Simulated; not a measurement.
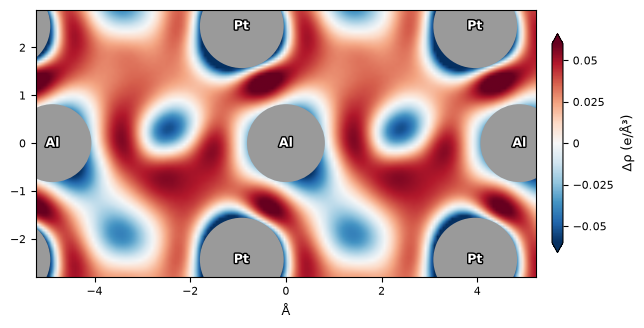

*AlPt. Density of the crystal less the sum of free-atom densities: a map on the (100) plane of the conventional cell, with grey discs over the atomic cores. Cores are masked to 0.8 Å (Al) and 0.9 Å (Pt).*

Space group P2_13; the calculation finds a residual pressure of about 4 GPa at this fixed cell. The cell comes from a database of computed structures, not from a measurement.

All numbers below come from DFT PBE, scalar-relativistic, plane waves, PAW.

In a PAW calculation such maps are meaningful between the atoms, not at the nuclei.

Q: Describe the bonding charge.

A: Al–Pt (2.60 Å): Δρ is +0.06 e/Å³ at the midpoint.
- Pt–Pt (3.02 Å): Δρ is +0.03 e/Å³ at the midpoint (this contact isn't in the plane drawn).
- Al–Al (3.02 Å): Δρ is about zero at the midpoint (this contact isn't in the plane drawn).
- Over the whole cell, outside the masked cores, the largest gain, 0.07 e/Å³, lies 1.3 Å from a platinum nucleus and 1.4 Å from an aluminium one, and the largest loss lies at the edge of the masked core of Pt.
- The rearranged charge, half the integral of |Δρ|, is about 0.25 e an atom.
- Bader charges: Al +2.07 and Pt −2.07 e. Among metals such charges hang on how the charge between the atoms is shared out.

Q: Does the calculation give a gap?

A: It is a metal at this level of theory.

Run time: a run of the calculation behind this (8 atoms in its input) took 53 s of wall time on 2 threads of Arm Neoverse V2, with a peak memory of 0.52 GiB. The command was `dft run input.yaml --threads 2 --pin off --max-ram 4096MiB --backend cpu --events-out ev --progress --plain --runs-dir out`. The host was shared, and the program was a development build.
